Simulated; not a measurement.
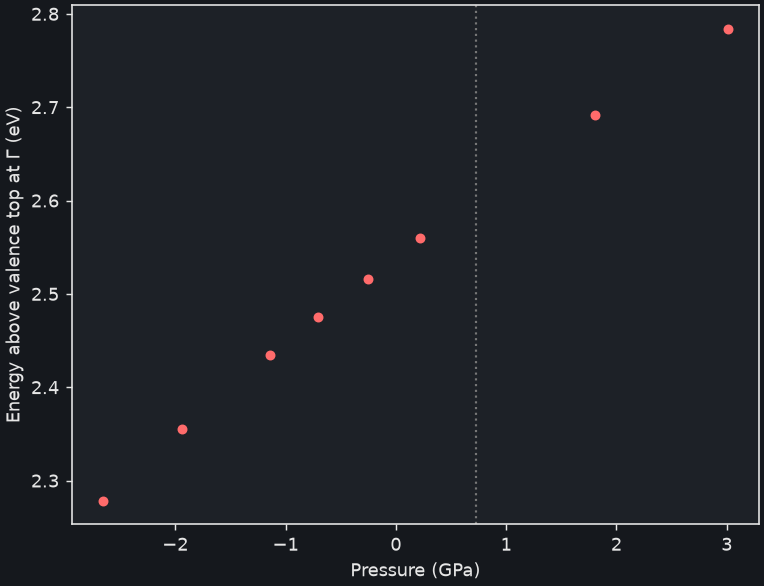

Lowest conduction level at Γ, counted from the valence-band top at Γ. One run is left out (dotted line).

System: wurtzite MgSe, space group P6_3mc, 4 atoms in the cell. The cell is scaled at fixed shape and fractional positions. At 26.30 Å³/atom, a = 4.221 Å, c = 6.817 Å (hexagonal axes). Level of theory: PBEsol, built-in PAW set, no spin polarisation, no spin-orbit coupling, 7×7×4 k mesh, 420 eV cutoff.

| pressure | Γ (eV) | volume (Å³/atom) |
| --- | --- | --- |
| −2.7 GPa | 2.28 | 27.88 |
| −1.9 GPa | 2.36 | 27.35 |
| −1.1 GPa | 2.43 | 26.83 |
| −0.7 GPa | 2.48 | 26.56 |
| −0.3 GPa | 2.52 | 26.30 |
| 0.2 GPa | 2.56 | 26.04 |
| 1.8 GPa | 2.69 | 25.25 |
| 3.0 GPa | 2.78 | 24.72 |

Fill in the row for 0.7 GPa.

A fit through the other points gives 2.60 eV at Γ (a parabola). The run itself gives 2.60 eV, within 0.01 eV of the estimate.

What is the pressure coefficient?

A straight line through the points has a slope of +89 at Γ (meV per GPa).

The PAW data sets were made with another functional. Spin-orbit coupling is left out, which matters for Se. LDA, GGA and most meta-GGA functionals understate gaps. The usual form of MgSe is rocksalt.

Time and hardware: 8 timed runs behind this (inputs of 4 atoms) needed 7.3 to 58 s of wall time each (median 10 s), on one thread of Arm Neoverse V1. Launch command: `dft run input.yaml --threads 1 --pin off --max-ram 6144MiB --backend cpu --events-out ev --progress --plain --runs-dir out`. The hosts were shared with other jobs. The program was a development build.
